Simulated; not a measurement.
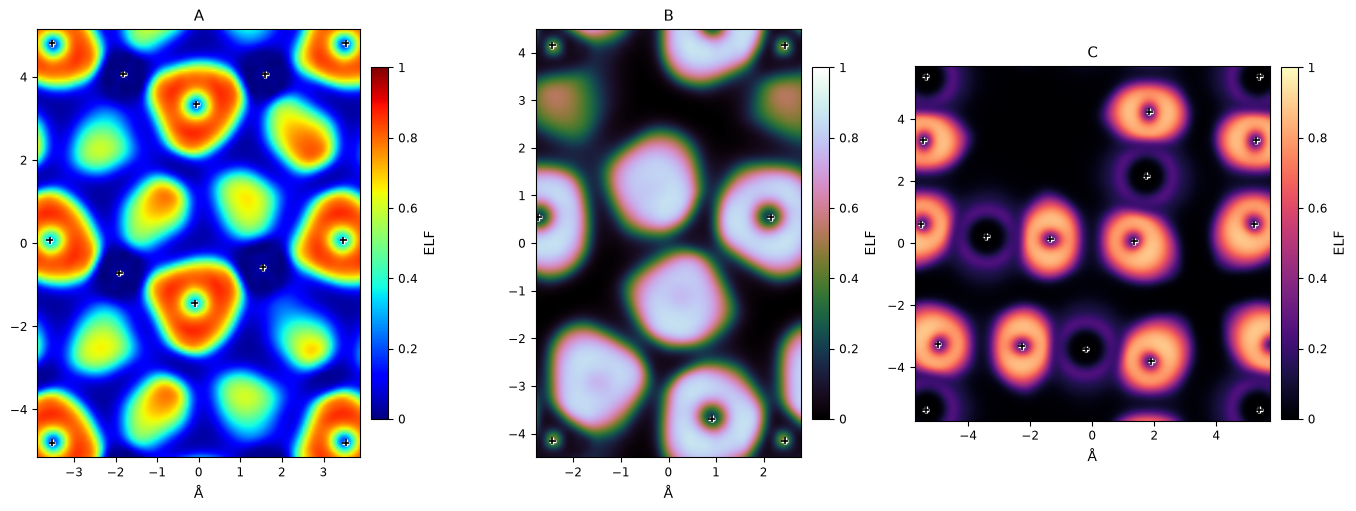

The electron localisation function of 3 systems, each on a plane through atoms (crosses mark nuclei in the plane).

Theory: DFT, PBE, plane-wave PAW, default files, scalar-relativistic.

System 1: SnO2, the (001) plane of the conventional cell. Space group I4/m; a cell that goes back to a database of computed crystals (as listed there, or changed since), not necessarily the ambient phase.

```
Sn O
1.0
    10.74662    0.00000    0.00000
     0.00000   10.74662    0.00000
     0.00000    0.00000    3.23247
Sn O
8 16
Cartesian
  1.8154 6.9737 0.0000
  7.1887 1.6004 1.6162
  3.7729 1.8154 0.0000
  9.1462 7.1887 1.6162
  1.6004 3.5579 1.6162
  6.9737 8.9312 0.0000
  8.9312 3.7729 0.0000
  3.5579 9.1462 1.6162
  4.9116 9.0160 0.0000
  10.2849 3.6427 1.6162
  1.7306 4.9116 0.0000
  7.1039 10.2849 1.6162
  3.6427 0.4617 1.6162
  9.0160 5.8350 0.0000
  5.8350 1.7306 0.0000
  0.4617 7.1039 1.6162
  8.5371 1.6650 0.0000
  3.1638 7.0383 1.6162
  3.7083 3.1638 1.6162
  9.0816 8.5371 0.0000
  2.2095 9.0816 0.0000
  7.5828 3.7083 1.6162
  1.6650 2.2095 0.0000
  7.0383 7.5828 1.6162
```

System 2: SiO2, the (101̄) plane of the conventional cell. Space group P4₁2₁2; not relaxed (largest force 0.5 eV/Å); computed pressure about 9 GPa in this cell.

```cif
data_structure
_symmetry_space_group_name_H-M 'P 1'
_symmetry_Int_Tables_number 1
_cell_length_a 4.8757
_cell_length_b 4.8757
_cell_length_c 6.7163
_cell_angle_alpha 90.000
_cell_angle_beta 90.000
_cell_angle_gamma 90.000
_cell_volume 159.66
loop_
_atom_site_label
_atom_site_type_symbol
_atom_site_fract_x
_atom_site_fract_y
_atom_site_fract_z
_atom_site_occupancy
Si1 Si 0.31250 0.31250 0.00000 1
Si2 Si 0.18750 0.81250 0.25000 1
Si3 Si 0.68750 0.68750 0.50000 1
Si4 Si 0.81250 0.18750 0.75000 1
O1 O 0.23560 0.12690 0.19040 1
O2 O 0.37310 0.73560 0.44040 1
O3 O 0.76440 0.87310 0.69040 1
O4 O 0.62690 0.26440 0.94040 1
O5 O 0.73560 0.37310 0.55960 1
O6 O 0.87310 0.76440 0.30960 1
O7 O 0.26440 0.62690 0.05960 1
O8 O 0.12690 0.23560 0.80960 1
```

System 3: Al16SO23 (cell with a defect), the (110) plane of the calculation cell. Computed pressure about 10 GPa in this cell.

> Match each panel to its system.

Panel A is system 3, Al16SO23: the plane holds Al and O. Al–O (1.83 Å): the ELF peaks at about 0.85 in the valence shell of O, 0.7 Å from its nucleus, and is about 0.85 at the midpoint. Panel B is system 2, SiO2: the plane holds Si and O. Si–O (1.60 Å): the ELF peaks at about 0.85 between the atoms, as expected for a shared but strongly polarised pair. Panel C is system 1, SnO2: the plane holds Sn and O. Sn–O (2.06 Å): the ELF peaks at about 0.80 in the valence shell of O, 0.6 Å from its nucleus, and is about 0.25 at the midpoint; no localised pair shows between them.

Time and hardware: 3 timed runs behind this (inputs of 12 to 40 atoms) took 16 s to 6.3 min of wall time each, on one thread of Arm Neoverse V1 or Arm Neoverse V2. Launch command of the longest: `dft run input.yaml --threads 1 --pin off --max-ram 3072MiB --backend cpu --events-out ev --progress --plain --runs-dir out`. The hosts were shared, so the times are rough. The program was a development build.
